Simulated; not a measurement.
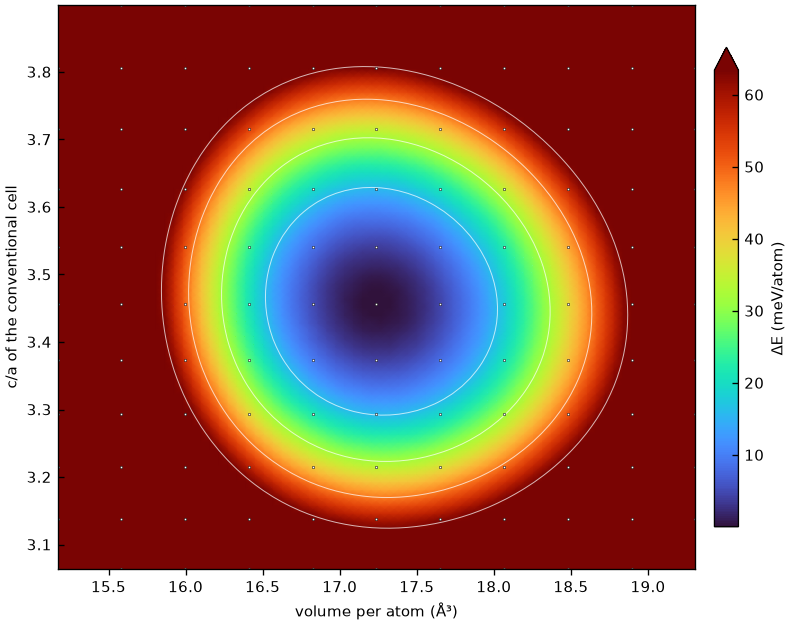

TaS₂ (P6_3/mmc, No. 194; 6 atoms in the cell). The energy is mapped over volume and the cell's shape. First axis: volume per atom. Second axis: c/a of the conventional cell. Nothing is relaxed (fractional coordinates fixed). The grid has 11 × 11 points. Points are written as (first, second). Energies are in meV/atom, from the lowest grid point. The calculation used an electronic-structure code, DFT PBEsol+D3(BJ), scalar-relativistic, plane waves, PAW. Settings: cutoff 420 eV, k-mesh 15×15×4 in the order of the run's cell vectors, gaussian smearing 0.15 eV, no spin polarisation.

The picture shows a smooth colour map with a few white contour lines, dots at the grid points, one colour for all values above the top of the scale. Between grid points the surface is interpolated.

Question: Where is the minimum, and how stiff is the well along each coordinate?

Answer: The interpolated minimum is at volume per atom ≈ 17.238 Å³, c/a of the conventional cell ≈ 3.456. The curvatures there are about 0.34 eV/(Å³)² and 6.8 eV, with a cross term of about 0.08 eV/Å³ (per cell of 6 atoms). Round the minimum the two coordinates are weakly coupled (coupling 0.05 in units of the two stiffnesses).

The run behind this (6 atoms in its input) took 14 min of wall time on 4 threads of Arm Neoverse N1. The command was `dft run input.yaml --threads 4 --pin off --max-ram 8192MiB --backend cpu --events-out ev --progress --plain --runs-dir out`. The host was shared, so the time is rough. The program was a development build.
